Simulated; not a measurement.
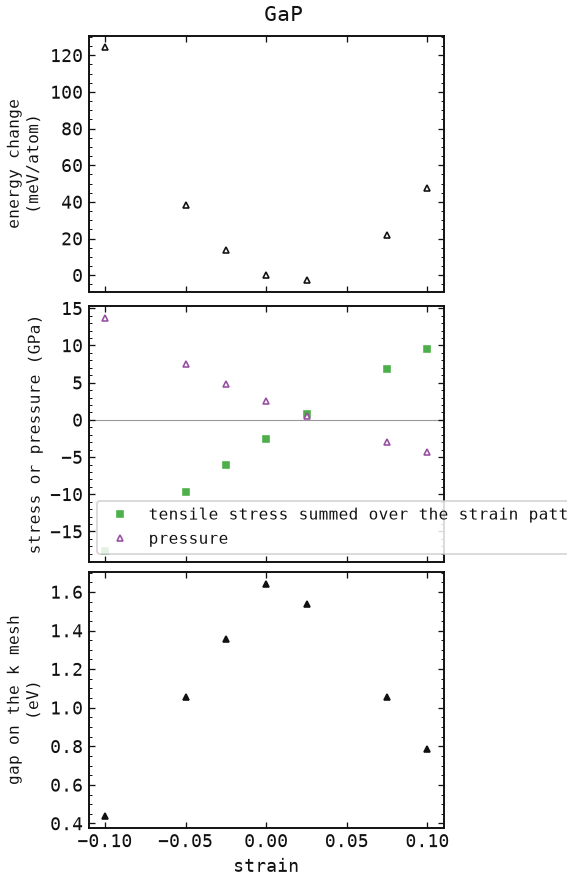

Plotted: energy change, tensile stress summed over the strain pattern, pressure and gap on the k mesh against strain for GaP, space group F-43m (No. 216).

The given structure:
```xyz
2
Lattice="0.0000 2.7252 2.7252 2.7252 0.0000 2.7252 2.7252 2.7252 0.0000" Properties=species:S:1:pos:R:3 pbc="T T T"
Ga    0.0000    0.0000    0.0000
P     4.0879    4.0879    4.0879
```

Computed with an electronic-structure code: homogeneous strain of a crystal along one Voigt pattern with engineering shear, fractional coordinates fixed, by plane-wave density functional theory with PAW datasets, free energies less that of the undisturbed cell, pressure positive in compression; scalar-relativistic. Level: PBE, no spin polarisation.

- wave cutoff: 350 eV
- k mesh: 8×8×8
- occupations: Gaussian
- smearing width: 0.05 eV
- k shift: (0, 0, 0) (mesh steps)
- start: as given
- strain pattern: (0, 0, 1, 0, 0, 0) (xx yy zz yz xz xy with engineering shear)

The points at strain −0.0750, 0.0500 and 0.0875 are left out of the plot. What values does the calculation give there?

| strain | energy change (meV/atom) | tensile stress summed over the strain pattern (GPa) | pressure (GPa) | gap on the k mesh (eV) |
| --- | --- | --- | --- | --- |
| −0.0750 | 75 | −13.6 | 10.4 | 0.752 |
| 0.0500 | 5 | 3.9 | −1.3 | 1.315 |
| 0.0875 | 34 | 8.2 | −3.7 | 0.920 |

Note: cutoff under the advised one; reference crystal is not relaxed.

Timing: 10 of the runs behind this (PBE single point; inputs of 2 atoms) took 1 to 2.5 s of wall time each (median 2.2 s), on one thread of Arm Neoverse V2. Launch command: `dft run input.yaml --threads 1 --pin off --max-ram 2560MiB --backend cpu --events-out ev --progress --plain --runs-dir out`. The hosts were shared, so the times are rough. The program was a development build.
